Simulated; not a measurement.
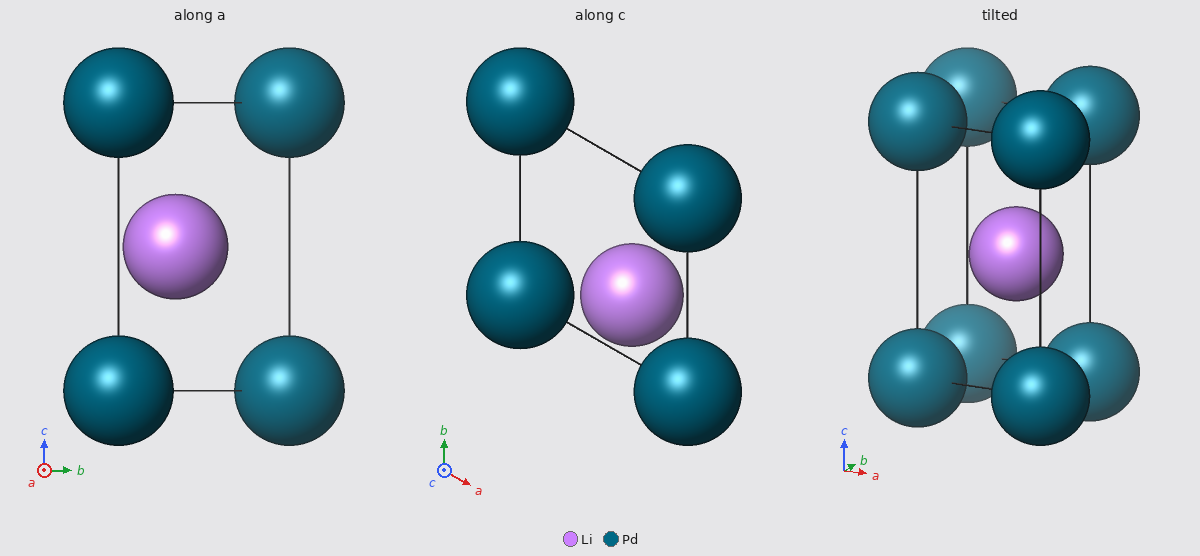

View along the a axis, along the c axis and slightly off an axis, drawn as a spheres-only model. Atoms at the boundary of the conventional unit cell (the box) are drawn once for each face, edge or corner they touch.

What is this?

The formula is LiPd. It belongs to space group P-6m2 (No. 187) and has a primitive hexagonal lattice. The cell has 2 atoms, namely 1 Li, 1 Pd. The Li atoms are each bonded to six Li and six Pd in a distorted anticuboctahedral arrangement. Pd is linked to six Li and six Pd in a distorted anticuboctahedral arrangement.

The structure was taken from a structure as deposited in the Crystallography Open Database. It was relaxed with DFT PBE, scalar-relativistic, plane waves, PAW under a constraint or pressure on the cell, so some stress remains.

At this level of theory the cell isn't at rest (compressed, at 8 GPa), so its distances can differ from those at equilibrium, the more so the softer the solid.

Timing: the run behind this (2 atoms in its input) took 27 s of wall time on one thread (processor not recorded). Command: `dft run input.yaml --threads 1 --pin off --max-ram 1331MiB --backend cpu --events-out ev --progress --plain --runs-dir out`. The program was a development build.
